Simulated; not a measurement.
Geometry relaxation of Al2As2H (part 2 of 4)

The same run, continued: Al2As2H (slab, 10 atoms in the cell); DFT PBEsol, scalar-relativistic, plane waves, PAW, no spin polarisation; cutoff 420 eV, 7×5×1 k-mesh, Gaussian smearing of 0.05 eV. The structure derives from an entry of the Crystallography Open Database. The input holds or restrains some coordinates. It belongs to a series of runs on one base structure; here: H2 put at a hollow Al-As-Al site.

Geometry of the input (Å; fractional positions):
```
4.0125  0.0000  0.0000
0.0000  5.6746  0.0000
0.0000  0.0000  25.0188
Al 0.5000  0.5000  0.3397
As 0.0000  0.2500  0.3397
Al 0.0000  0.0000  0.4199
As 0.5000  0.7500  0.4199
Al 0.5000  0.5024  0.5037
As 0.0000  0.2549  0.5004
Al 0.0000  -0.0744  0.5609
As 0.5000  0.7192  0.5886
H  0.5000  0.1902  0.5734
H  0.4885  0.3221  0.5734
```

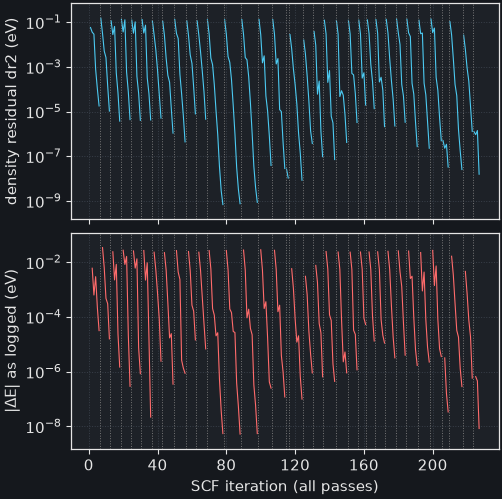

*Convergence of the self-consistent field: density residual dr2 and size of the energy change against the SCF iteration. The dotted lines part the SCF passes of the relaxation: geometry steps, rejected trials and re-solves on a re-selected basis.*

The 35 passes take 2 to 10 iterations each, 227 in all.

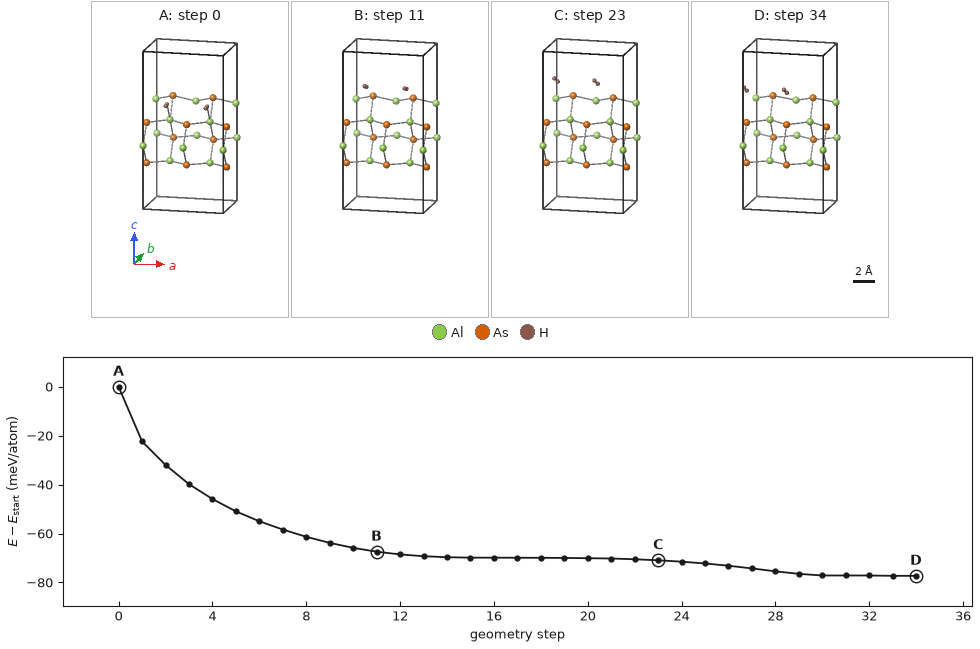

*Frames of the restrained relaxation (ball-and-stick view of the 2 × 1 repeat of the cell, with the vacuum cut short, seen slightly off an axis) above the curves, on which the letters mark them (the first geometry is step 0 here and step 1 in the log).*

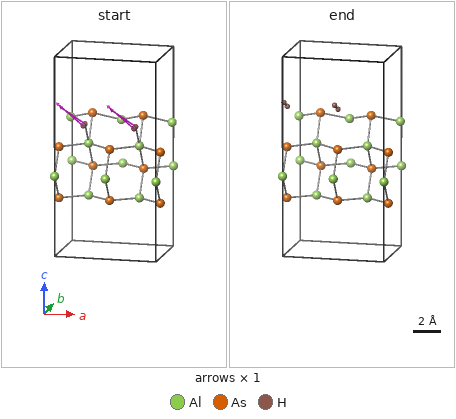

*Before (left) and after (right) the restrained relaxation, at one scale (ball-and-stick view of the 2 × 1 repeat of the cell, with the vacuum cut short, seen slightly off an axis). The pink arrows give the displacements, at true length.*

The atom that moves furthest is H9 (2.78 Å). Largest moves by element: H 2.78 Å, Al 0.08 Å, As 0.01 Å. The cell stays as it was. Among the contacts that change: Al5–H10 2.022 → 3.973 Å, H9–H10 0.750 → 0.774 Å, Al3–As6 2.479 → 2.469 Å, As6–Al7 2.405 → 2.412 Å. Among the angles that change: Al3–As6–Al7 93.3° → 95.5°, Al5–As8–Al7 89.7° → 91.8°. Over 34 geometry steps the energy falls by 77.3 meV per atom. The largest force component left free by the constraints goes from 1.2 to 0.024 eV/Å. (Atoms are counted from 1 in the order of the input.)

```
WARN: The output density's exchange-correlation potential varies sharply where the density is thin. Do not read a vacuum level from v_tot or v_xc, or from such a field of the output density. On a cell that repeats whose density bears no net charge and no dipole along the vacuum's axis use v_es (v_loc + v_h of the components); under efield.dipole_correction with no amplitude use v_es + v_field, which holds any external_charges[].barrier, or the levels of the report's work_function block, which leave it out; under a non-zero efield.amplitude the vacuum is tilted and has no level; on a cell that repeats and bears such a dipole with no correction it is tilted too, and efield.dipole_correction with no amplitude gives each side of its ramp a level where efield: is served; in a cell that repeats whose density bears a net charge (total_charge, or a fill off its count) it is curved and has none; of a slab under crystal.periodic whose density bears no net charge use v_es, which has a level on each side, short of where the two are joined; of another it falls or rises all the way out and has none; of a slab beside external_charges read slab_vacuum_level instead, which it has where they leave it neutral. The grid or the basis barely resolves most such structure, and the values can differ between equally converged runs; as a rule a tighter scf.convergence.dr2_threshold does not remove it. Where the density itself ripples (under the LDA too) a higher basis.ecutwfc lessens it. The files hold the spikes' plane waves up to the density's cutoff. Files: v_tot_of_output_density and the like, and their columns of v_z.tsv (output.write_potential); v_xc_of_output_density and the like, and their columns of v_comp_z.tsv (output.write_potential_components). Measured: with its Gaussian average of σ = 0.25 Å subtracted twice, the exchange-correlation potential is over 0.1 eV at 59 of the grid points where the equally averaged density (valence and model cores) is under 1e-3 e/Å³, and 0.316 eV at the most among them, at an averaged density of 8.9e-4 e/Å³. The input density's (outcome.potential() and, of a run that writes arrays, v_tot and v_xc) is over 0.1 eV, so measured, at 58 points of its own thin density, 0.311 eV at the most. See output.write_potential in the manual, Limitations
SCF converged after 4 iterations
Free energy (F): -21382.076187 eV
Harris-Foulkes:  -21382.076187 eV  (|F-HF|=1.82e-9)
Internal energy: -21382.076187 eV  (E = F + TS)
E sigma→0 (E₀):  -21382.076187 eV
Fermi energy:    -0.635023 eV
Dipole field:    D = 0.012364 V/Å  (p = 0.038924 e·Å, saw-weighted, corrected)
Work function:   Φ+ = 4.0933 eV   Φ− = 4.4026 eV
Levels:          The Fermi level and band energies are counted from a zero that moves with the ramp; work functions are not
--- Per-component energies (eV) ---
  E_band       = -1614.154766
  E_kinetic    = 525.876508
  E_local      = -49406.708153  (includes V_loc(G=0)·N_el)
  E_nonlocal   = -2627.861431
  E_hartree    = 24718.712920
  E_xc         = -485.048999
  E_vxc        = -450.107298  (∫ρ·V_xc dr)
  E_paw        = -8992.556977  (= ΣΔE_a)
  E_vpaw       = 907.253284  (= ΣTr[D̂ρ^β])
  E_aug_tail   = -0.002352  (compensation charges beyond the density's cutoff)
  E_efield     = 0.000241  (sawtooth field / dipole correction)
  E_vefield    = -0.039117  (∫n·V_field dr)
  E_ewald      = 14881.569785
  E_core_change = 3.942271  (= ΣΔE_core)
  E_smearing   = -0.000000  (= −TS)
  E_closure    = -0.000000  (closes the sum)
  Σ components = -21382.076187   (vs F -21382.076187, Δ=0.00e0)
--- Forces (eV/Å), atoms counted from 1 ---
  atom   1  Al     0.00044812    -1.12055258     1.37531771
  atom   2  As    -0.00007745     0.37777003    -1.17923317
  atom   3  Al     0.00093899     0.40937953     0.02590765
  atom   4  As     0.00077568     0.33098588    -0.22999006
  atom   5  Al    -0.00214805    -0.00533473     0.00356812
  atom   6  As    -0.00062644     0.00139481     0.00454702
  atom   7  Al    -0.00382973     0.00195855     0.00676163
  atom   8  As     0.00337324     0.00282290    -0.00313875
  atom   9  H      0.00775703     0.02346992    -0.02377611
  atom  10  H     -0.00666178    -0.02188607     0.02007259
  max |Σ_I F_I| component: 5.04e-5 eV/Å
--- Band table (eV; the first three rows and the last of 18) ---
  k-point 0: bands = ["-35.7355", "-35.7266", "-35.7225", "-35.7085", "-35.7018", "-35.6972", "-35.6895", "-35.6825", "-35.6722", "-35.6633", "-35.4271", "-35.4138", "-35.4017", "-35.3818", "-35.3785", "-35.2110", "-35.2067", "-35.1394", "-35.1203", "-35.1048", "-12.7694", "-11.9198", "-11.1835", "-10.8659", "-8.1391", "-6.3478", "-5.4765", "-4.7124", "-4.0467", "-3.2871", "-3.1296", "-2.9214", "-2.3795", "-2.1145", "-1.6222", "-1.2296", "-1.2217", "-0.0472", "0.5170", "1.4633", "1.6802", "1.9875", "2.5269", "3.0593", "3.1397", "3.3649", "3.5260"]
  k-point 1: bands = ["-35.7355", "-35.7266", "-35.7225", "-35.7085", "-35.7018", "-35.6972", "-35.6895", "-35.6825", "-35.6722", "-35.6633", "-35.4271", "-35.4138", "-35.4017", "-35.3818", "-35.3785", "-35.2110", "-35.2067", "-35.1394", "-35.1203", "-35.1048", "-12.6501", "-11.8602", "-11.3207", "-10.9949", "-8.1827", "-6.1777", "-5.8004", "-4.7317", "-3.5789", "-3.5033", "-3.0049", "-2.7679", "-2.3122", "-1.9601", "-1.7211", "-1.4277", "-1.2577", "0.1225", "0.6821", "1.3889", "1.6690", "1.9237", "2.1697", "3.1815", "3.2820", "3.5371", "3.5960"]
  k-point 2: bands = ["-35.7355", "-35.7266", "-35.7225", "-35.7085", "-35.7018", "-35.6972", "-35.6895", "-35.6825", "-35.6722", "-35.6633", "-35.4271", "-35.4138", "-35.4017", "-35.3818", "-35.3784", "-35.2110", "-35.2067", "-35.1394", "-35.1203", "-35.1048", "-12.3155", "-11.8821", "-11.5846", "-11.1716", "-8.2419", "-6.2739", "-5.7185", "-4.8220", "-3.9553", "-2.7279", "-2.6531", "-2.4454", "-2.1970", "-2.0867", "-1.8756", "-1.6917", "-1.2469", "-0.0135", "0.9606", "1.2818", "1.7383", "1.9617", "2.5516", "2.8744", "3.2407", "3.5222", "3.6709"]
  k-point 17: bands = ["-35.7349", "-35.7266", "-35.7228", "-35.7089", "-35.7010", "-35.6970", "-35.6899", "-35.6824", "-35.6711", "-35.6635", "-35.4260", "-35.4141", "-35.4021", "-35.3818", "-35.3782", "-35.2101", "-35.2070", "-35.1394", "-35.1206", "-35.1042", "-11.7305", "-11.3914", "-10.9680", "-10.5995", "-8.1922", "-6.3240", "-6.0975", "-5.7803", "-5.6870", "-4.0102", "-3.7730", "-3.4094", "-3.1160", "-2.8803", "-2.6291", "-2.0305", "-1.1987", "-0.1037", "0.4350", "1.5116", "1.8057", "1.9146", "2.3077", "2.8925", "3.3444", "3.5967", "3.9772"]
--- Relaxed structure (35 steps of the walk, 35 accepted, 0 SCFs on fresh bases) ---
  F+E_penalty+E_count = -21382.07618712 eV   max|allowed force component| = 2.378e-2 eV/Å
  atoms:
    - { symbol: Al, position: [0.5, 0.5, 0.3397442611] }
    - { symbol: As, position: [0.0, 0.25, 0.3397442611] }
    - { symbol: Al, position: [0.0, 0.0, 0.4199348117] }
    - { symbol: As, position: [0.5, 0.75, 0.4199348117] }
    - { symbol: Al, position: [0.50053864414107, 0.5022000325283, 0.5035221160893456] }
    - { symbol: As, position: [0.00047970691462849137, 0.25376852538652866, 0.5001019288347192] }
    - { symbol: Al, position: [-1.2103635532104801e-5, -0.066232367846856, 0.5635440957232505] }
    - { symbol: As, position: [0.49979735040357715, 0.7188118550450464, 0.5884142904628861] }
    - { symbol: H, position: [-0.01916530691723334, 0.13092612998686146, 0.6457929532192889] }
    - { symbol: H, position: [0.010233354380958157, 0.2410747482418347, 0.628144258227256] }
```

## Trajectory as extended XYZ (Å, eV, eV/Å), 35 frames, from step=1 to step=35
```
10
Lattice="4.0125 0.0000 0.0000 0.0000 5.6746 0.0000 0.0000 0.0000 25.0188" Properties=species:S:1:pos:R:3:forces:R:3 step=1 energy=-21381.30343
Al    2.0063    2.8373    8.5000   -0.0001  -1.1207   1.3740
As    0.0000    1.4186    8.5000    0.0003   0.3982  -1.2060
Al    0.0000    0.0000   10.5063   -0.0043   0.4855   0.0837
As    2.0063    4.2559   10.5063    0.0001   0.3385  -0.2161
Al    2.0063    2.8509   12.6030    0.0122  -0.0054  -0.5602
As    0.0000    1.4463   12.5192   -0.0413   0.0460  -0.5631
Al    0.0000   -0.4221   14.0336    0.0001  -0.0453  -0.1335
As    2.0063    4.0813   14.7263   -0.0042   0.3771   0.1202
H     2.0063    1.0791   14.3463    0.0818  -1.2353   0.2623
H     1.9601    1.8276   14.3463   -0.0445   0.7610   0.8385
10
Lattice="4.0125 0.0000 0.0000 0.0000 5.6746 0.0000 0.0000 0.0000 25.0188" Properties=species:S:1:pos:R:3:forces:R:3 step=2 energy=-21381.52681
Al    2.0063    2.8373    8.5000   -0.0008  -1.1306   1.3490
As    0.0000    1.4186    8.5000    0.0000   0.4178  -1.2357
Al    0.0000    0.0000   10.5063   -0.0029   0.3325  -0.1758
As    2.0063    4.2559   10.5063   -0.0018   0.3967  -0.2957
Al    2.0025    2.8527   12.5794   -0.0101   0.0792  -0.0808
As   -0.0057    1.4687   12.4451    0.0111   0.0185   0.0103
Al   -0.0015   -0.3947   13.9750    0.0056   0.0232  -0.1224
As    2.0047    4.1392   14.7018   -0.0063  -0.0691  -0.1014
H     2.0140    1.0077   14.4739   -0.0063  -0.1320   0.2132
H     1.9689    1.7853   14.5341    0.0114   0.0649   0.4378
10
Lattice="4.0125 0.0000 0.0000 0.0000 5.6746 0.0000 0.0000 0.0000 25.0188" Properties=species:S:1:pos:R:3:forces:R:3 step=3 energy=-21381.62281
Al    2.0063    2.8373    8.5000   -0.0008  -1.1280   1.3458
As    0.0000    1.4186    8.5000    0.0000   0.4162  -1.2362
Al    0.0000    0.0000   10.5063   -0.0025   0.2863  -0.2357
As    2.0063    4.2559   10.5063   -0.0016   0.3981  -0.3238
Al    2.0026    2.8483   12.5702   -0.0074   0.0748   0.0093
As   -0.0050    1.4697   12.4326    0.0074   0.0016   0.1841
Al   -0.0007   -0.4056   13.9454   -0.0003   0.0605  -0.0456
As    2.0051    4.1322   14.6830   -0.0008  -0.0322  -0.1433
H     2.0044    1.0153   14.6146   -0.0177   0.1881   0.2340
H     1.9747    1.7988   14.7284    0.0236  -0.2653   0.2105
10
Lattice="4.0125 0.0000 0.0000 0.0000 5.6746 0.0000 0.0000 0.0000 25.0188" Properties=species:S:1:pos:R:3:forces:R:3 step=4 energy=-21381.70146
Al    2.0063    2.8373    8.5000   -0.0006  -1.1185   1.3535
As    0.0000    1.4186    8.5000   -0.0001   0.4048  -1.2221
Al    0.0000    0.0000   10.5063   -0.0015   0.3278  -0.1575
As    2.0063    4.2559   10.5063   -0.0016   0.3879  -0.3298
Al    2.0025    2.8514   12.5727   -0.0002   0.0266  -0.0197
As   -0.0042    1.4712   12.4505    0.0029  -0.0065   0.1114
Al   -0.0005   -0.4069   13.9414   -0.0038   0.0270   0.0090
As    2.0051    4.1256   14.6672    0.0032  -0.0357  -0.0927
H     1.9984    0.9904   14.8050   -0.0068   0.2037   0.2045
H     1.9869    1.7726   14.9031    0.0085  -0.2167   0.1425
10
Lattice="4.0125 0.0000 0.0000 0.0000 5.6746 0.0000 0.0000 0.0000 25.0188" Properties=species:S:1:pos:R:3:forces:R:3 step=5 energy=-21381.76213
Al    2.0063    2.8373    8.5000   -0.0005  -1.1072   1.3627
As    0.0000    1.4186    8.5000   -0.0001   0.3905  -1.2054
Al    0.0000    0.0000   10.5063   -0.0009   0.3608  -0.0824
As    2.0063    4.2559   10.5063   -0.0013   0.3768  -0.3467
Al    2.0031    2.8485   12.5697    0.0039  -0.0121  -0.0637
As   -0.0030    1.4669   12.4718   -0.0011   0.0061   0.0089
Al   -0.0004   -0.4104   13.9470   -0.0009  -0.0084   0.0433
As    2.0056    4.1128   14.6498    0.0012   0.0322  -0.0115
H     1.9965    0.9921   14.9991   -0.0032   0.0349   0.1618
H     1.9900    1.7694   15.0640    0.0028  -0.0734   0.1322
10
Lattice="4.0125 0.0000 0.0000 0.0000 5.6746 0.0000 0.0000 0.0000 25.0188" Properties=species:S:1:pos:R:3:forces:R:3 step=6 energy=-21381.81286
Al    2.0063    2.8373    8.5000   -0.0002  -1.1000   1.3686
As    0.0000    1.4186    8.5000    0.0001   0.3795  -1.1938
Al    0.0000    0.0000   10.5063   -0.0003   0.3815  -0.0260
As    2.0063    4.2559   10.5063   -0.0004   0.3859  -0.3868
Al    2.0050    2.8466   12.5604    0.0038  -0.0343  -0.0133
As   -0.0011    1.4635   12.4869   -0.0025   0.0079  -0.0490
Al    0.0007   -0.4097   13.9617    0.0013  -0.0167   0.0272
As    2.0069    4.1065   14.6391    0.0006  -0.0066   0.0225
H     1.9914    0.9732   15.1931   -0.0021  -0.0107   0.1429
H     1.9882    1.7473   15.2337   -0.0002   0.0137   0.1067
10
Lattice="4.0125 0.0000 0.0000 0.0000 5.6746 0.0000 0.0000 0.0000 25.0188" Properties=species:S:1:pos:R:3:forces:R:3 step=7 energy=-21381.85316
Al    2.0063    2.8373    8.5000   -0.0001  -1.0943   1.3734
As    0.0000    1.4186    8.5000    0.0003   0.3717  -1.1858
Al    0.0000    0.0000   10.5063    0.0003   0.3776  -0.0083
As    2.0063    4.2559   10.5063    0.0005   0.3746  -0.3911
Al    2.0068    2.8387   12.5561    0.0017  -0.0204  -0.0021
As    0.0005    1.4558   12.4960   -0.0010   0.0022  -0.0545
Al    0.0022   -0.4155   13.9760    0.0025  -0.0107   0.0127
As    2.0085    4.0935   14.6370    0.0002   0.0289   0.0405
H     1.9868    0.9774   15.3880   -0.0028  -0.0307   0.1229
H     1.9852    1.7506   15.3797   -0.0016   0.0013   0.0913
10
Lattice="4.0125 0.0000 0.0000 0.0000 5.6746 0.0000 0.0000 0.0000 25.0188" Properties=species:S:1:pos:R:3:forces:R:3 step=8 energy=-21381.88705
Al    2.0063    2.8373    8.5000    0.0001  -1.0943   1.3739
As    0.0000    1.4186    8.5000    0.0004   0.3727  -1.1863
Al    0.0000    0.0000   10.5063    0.0009   0.3731  -0.0138
As    2.0063    4.2559   10.5063    0.0013   0.3756  -0.3755
Al    2.0082    2.8429   12.5626    0.0005  -0.0059   0.0247
As    0.0018    1.4585   12.4937    0.0007  -0.0007  -0.0117
Al    0.0042   -0.4065   13.9874    0.0020   0.0009  -0.0106
As    2.0104    4.1027   14.6471    0.0004  -0.0473   0.0129
H     1.9813    0.9544   15.5816   -0.0036   0.0915   0.0936
H     1.9804    1.7260   15.5152   -0.0027  -0.0658   0.0923
10
Lattice="4.0125 0.0000 0.0000 0.0000 5.6746 0.0000 0.0000 0.0000 25.0188" Properties=species:S:1:pos:R:3:forces:R:3 step=9 energy=-21381.91667
Al    2.0063    2.8373    8.5000    0.0003  -1.0925   1.3782
As    0.0000    1.4186    8.5000    0.0006   0.3695  -1.1841
Al    0.0000    0.0000   10.5063    0.0015   0.3636  -0.0178
As    2.0063    4.2559   10.5063    0.0023   0.3417  -0.3388
Al    2.0098    2.8343   12.5683    0.0009  -0.0040  -0.0354
As    0.0035    1.4487   12.4993    0.0000  -0.0148   0.0004
Al    0.0067   -0.4241   13.9900    0.0001  -0.0154   0.0205
As    2.0128    4.0765   14.6566    0.0020   0.1051   0.0219
H     1.9723    0.9860   15.7713   -0.0044  -0.1902   0.1103
H     1.9726    1.7457   15.6855   -0.0034   0.1369   0.0447
10
Lattice="4.0125 0.0000 0.0000 0.0000 5.6746 0.0000 0.0000 0.0000 25.0188" Properties=species:S:1:pos:R:3:forces:R:3 step=10 energy=-21381.94148
Al    2.0063    2.8373    8.5000    0.0004  -1.0947   1.3778
As    0.0000    1.4186    8.5000    0.0008   0.3733  -1.1869
Al    0.0000    0.0000   10.5063    0.0022   0.3818  -0.0004
As    2.0063    4.2559   10.5063    0.0030   0.3516  -0.3246
Al    2.0111    2.8457   12.5778    0.0012  -0.0097  -0.0024
As    0.0048    1.4556   12.5004    0.0000   0.0163  -0.0094
Al    0.0087   -0.4077   14.0001    0.0006   0.0101  -0.0002
As    2.0148    4.1030   14.6664    0.0002  -0.0480   0.0189
H     1.9612    0.9519   15.9631   -0.0035   0.1394   0.0429
H     1.9639    1.7107   15.8182   -0.0049  -0.1190   0.0831
10
Lattice="4.0125 0.0000 0.0000 0.0000 5.6746 0.0000 0.0000 0.0000 25.0188" Properties=species:S:1:pos:R:3:forces:R:3 step=11 energy=-21381.96181
Al    2.0063    2.8373    8.5000    0.0006  -1.0956   1.3794
As    0.0000    1.4186    8.5000    0.0009   0.3734  -1.1869
Al    0.0000    0.0000   10.5063    0.0026   0.3861   0.0090
As    2.0063    4.2559   10.5063    0.0037   0.3426  -0.3064
Al    2.0124    2.8447   12.5820    0.0006   0.0056  -0.0022
As    0.0060    1.4537   12.5040    0.0001  -0.0014  -0.0080
Al    0.0102   -0.4091   14.0091    0.0002  -0.0032   0.0038
As    2.0163    4.0966   14.6769   -0.0001  -0.0126   0.0115
H     1.9473    0.9628   16.1528   -0.0049   0.0063   0.0528
H     1.9492    1.7071   15.9681   -0.0037  -0.0018   0.0471
```

The PBEsol relaxation behind this (10 atoms in its input) took 8.5 min (wall time) on 4 threads of Intel Xeon Platinum 8259CL (Skylake/Cascade Lake), with a peak memory of 1.3 GiB. The command was `dft run input.yaml --threads 4 --pin off --max-ram 10240MiB --backend cpu --events-out ev --progress --plain --runs-dir out`. The host was shared, so the time is rough. The program was a development build.
